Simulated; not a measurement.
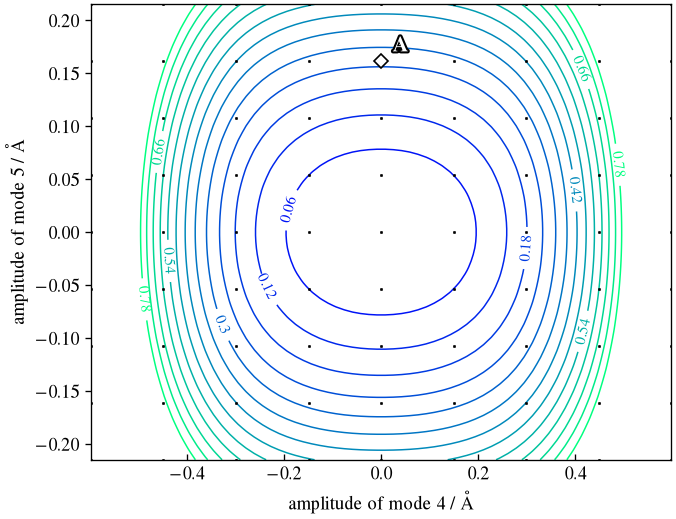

SnO2 (P4_2/mnm, No. 136; 6 atoms in the cell). The energy is mapped over two normal modes frozen in (zone-centre modes of the 6-atom cell of this scan). First axis: amplitude of mode 4 (103 cm⁻¹), largest displacement. Second axis: amplitude of mode 5 (143 cm⁻¹), largest displacement. Nothing is relaxed (the cell and all other modes fixed). The grid has 9 × 9 points; 25 points were computed and 56 follow by symmetry. Points are written as (first, second). All energies are given in eV per cell relative to the lowest grid point. Computed with DFT PBEsol, scalar-relativistic, plane waves, PAW. Settings: cutoff 520 eV, k-mesh 6×6×8 in the order of the run's cell vectors, gaussian smearing 0.05 eV, no spin polarisation.

In the figure: contour lines labelled in eV (none above 0.78), dots at the grid points, the point A. Between grid points the surface is interpolated.

Question: Is A at rest? If not, where is it pushed?

Answer: A, at (0.000 Å, 0.161 Å), is not a stationary point. The computed force is nearly zero along the first coordinate and 3.2 eV for each Å towards smaller values of the second coordinate.

PAW datasets: the set soft_1.

Time and hardware: the run behind this (6 atoms in its input) took 8.7 min on 2 threads of Arm Neoverse N1. The command was `dft run input.yaml --threads 2 --pin off --max-ram 4096MiB --backend cpu --events-out ev --progress --plain --runs-dir out`. The host was shared, so the time is rough. The program was a development build.
